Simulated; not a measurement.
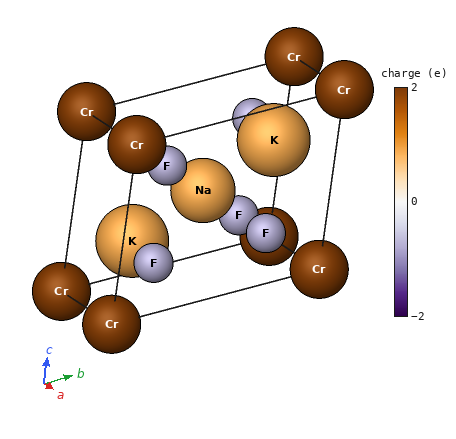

The figure gives a spheres-only picture of the atoms, viewed slightly off an axis. The lines enclose the simulation cell; boundary atoms appear with their images. The atoms of this K$_{2}$NaCrF$_{6}$ cell are coloured by their Bader charge.

Method used: DFT, PAW plane waves, PBE. It ran with 420 eV cutoff, the zone sampled with 5×5×5 points, Fermi-Dirac smearing of 0.1 eV, collinear spins. The state is ferromagnetic.

Who donates electrons here and who accepts them?

Answer. Most positive: Cr; most negative: F. Charges: about K +0.9 e; Na +0.9 e; Cr +1.9 e; F -0.8 e.

It goes back to a measured structure from the Crystallography Open Database, scaled to 99.2 % of the listed volume. The picture shows the end point of a geometry optimisation with DFT, PAW plane waves, PBE.

The run behind this (10 atoms in its input) needed 59 s of wall time on 2 threads of Arm Neoverse V2, with a peak memory of 0.52 GiB. The host was shared, and the program was a development build.
